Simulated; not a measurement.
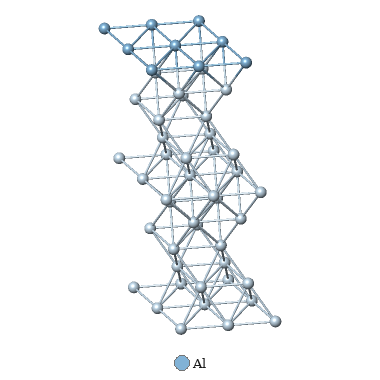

The system is C on an Al(001) slab cut from the P6_3/mmc phase, its upper half relaxed before the scan (36 atoms of substrate and one adsorbate in a 2 × 2 cell); the picture shows it without the atoms that are moved over the map. 
- C is moved over the surface cell; relaxed at each place: the height of the adsorbate's atoms; substrate rigid; the origin of the map has the adsorbate above Al33.
- Places are given modulo a cell vector. The map is drawn in real space over the plane of the surface.
- Grid: 6 × 6 points; 10 points were computed and 26 follow by symmetry.
- Places are given in fractions of the 1 × 1 surface cell.
- All energies are given in eV relative to the lowest grid point.
- These are results of an electronic-structure code, DFT PBE, scalar-relativistic, plane waves, PAW, not measurements. Settings: cutoff 420 eV, k-mesh 6×6×1, gaussian smearing 0.1 eV, no spin polarisation.

Range: position of C37 along the first surface vector from 0.000 to 0.833; position of C37 along the second surface vector from 0.000 to 0.833.

**Predict the map.**

The lowest grid point is at a threefold hollow over a second-layer Al atom, (4/6, 2/6) of the cell vectors. There is a further well near a threefold hollow over a third-layer Al atom, (2/6, 4/6) of the cell vectors (0.09 eV above the lowest at that grid point). The highest grid point, the top site over a surface Al atom, (0/6, 0/6) of the cell vectors, lies 3.41 eV above the lowest. On the interpolated surface the easiest way out of the lowest well to the well at a threefold hollow over a third-layer Al atom, (2/6, 4/6) of the cell vectors passes a barrier of about 0.89 eV. At the lowest point the adsorbate has 3 Al at 1.91 Å as nearest neighbours, at the highest 1 Al at 1.90 Å. Its relaxed height above the top atom is 0.97 Å at the lowest and 1.90 Å at the highest point.

```
second ↓, first →   0/6   1/6   2/6   3/6   4/6   5/6
              5/6  3.12  2.49  1.09  1.09  2.49  3.12
              4/6  2.13  1.09  0.09  1.09  2.13  2.47
              3/6  0.89  1.09  1.09  0.89  1.05  1.05
              2/6  2.13  2.49  2.13  1.05  0.00  1.05
              1/6  3.12  3.12  2.47  1.05  1.05  2.47
              0/6  3.41  3.12  2.13  0.89  2.13  3.12
```

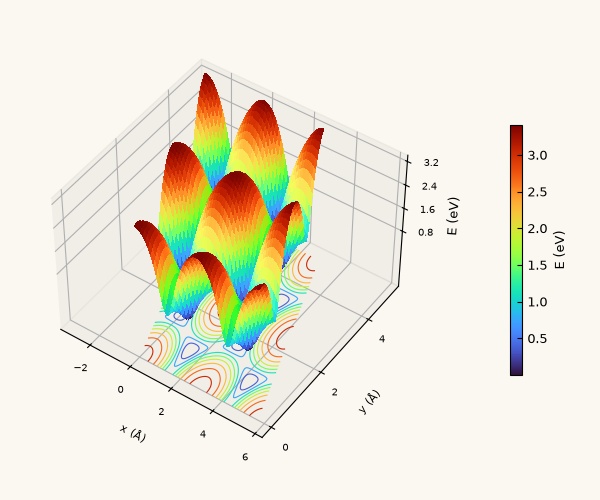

In the figure: a relief with its contours projected below, the highest walls cut off. Between grid points the surface is interpolated.

Each point was launched as `dft run input.yaml --threads 4 --pin off --max-ram 12288MiB --backend cpu --events-out ev --progress --plain --runs-dir out`. The whole map (10 points run) took 25 min on 4 threads of Arm Neoverse V1 (shared host).

PAW datasets: the set soft_1.
